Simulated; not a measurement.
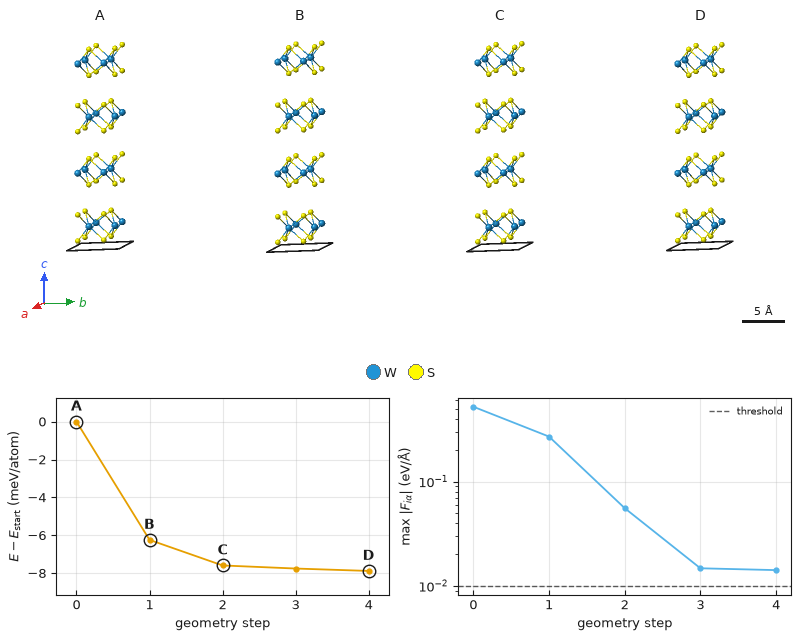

Frames of a relaxation of crystalline WS$_{2}$ (set up in P-3m1), marked on the history of the run. The picture is a ball-and-stick view of the 2 × 2 repeat of the cell, outlined in the plane, without the vacuum, seen slightly off an axis.

Case: volume × 1.03, shape and atoms relaxed.

These are results of DFT r2SCAN, scalar-relativistic, plane waves, PAW, not measurements. Settings: plane-wave cutoff 500 eV; k-point mesh 12 × 12 × 1; occupations gaussian; smearing width 0.02 eV; no spin polarisation; cell relaxed at fixed volume; force threshold 0.01 eV/Å; at most 30 steps.

**What happens along the run?**

The run was cut off at its time limit before the relaxation converged, so the last structure is only a point on the way. Over 4 geometry steps the energy falls by 7.9 meV per atom. Largest force component: 0.52 eV/Å at the start, 0.014 eV/Å at the end. The largest moves relative to the cell and the layer's centre, 0.029 Å, are those of S atoms. Largest moves by element: S 0.029 Å, W 0.012 Å. In the plane the drawn cell goes a 6.426 → 6.369 Å (−0.9 %), b 6.426 → 6.369 Å (−0.9 %). Near-neighbour distances that change, for instance: W–W 3.213 → 3.184 Å, S–W 2.433 → 2.410 Å. The space group stays P-3m1 (No. 164). The run took 6 min on 2 threads of AMD EPYC (Zen 3), on a shared host, peak memory 1.4 GiB. From step 0 to 1: S atoms move most (0.23 Å), energy −6.2 meV per atom. From step 1 to 2: S atoms move most (0.09 Å), energy −1.3 meV per atom. From step 2 to 4: S atoms move most (0.13 Å), energy −0.3 meV per atom.

```
step  E − E(0), meV/atom  largest force component, eV/Å
   0                0.00                         0.5220
   1               -6.24                         0.2700
   2               -7.59                         0.0556
   3               -7.76                         0.0147
   4               -7.88                         0.0142
```

Limits of the set-up: without a dispersion correction the spacing of layers or molecules that only dispersion holds together is unreliable.
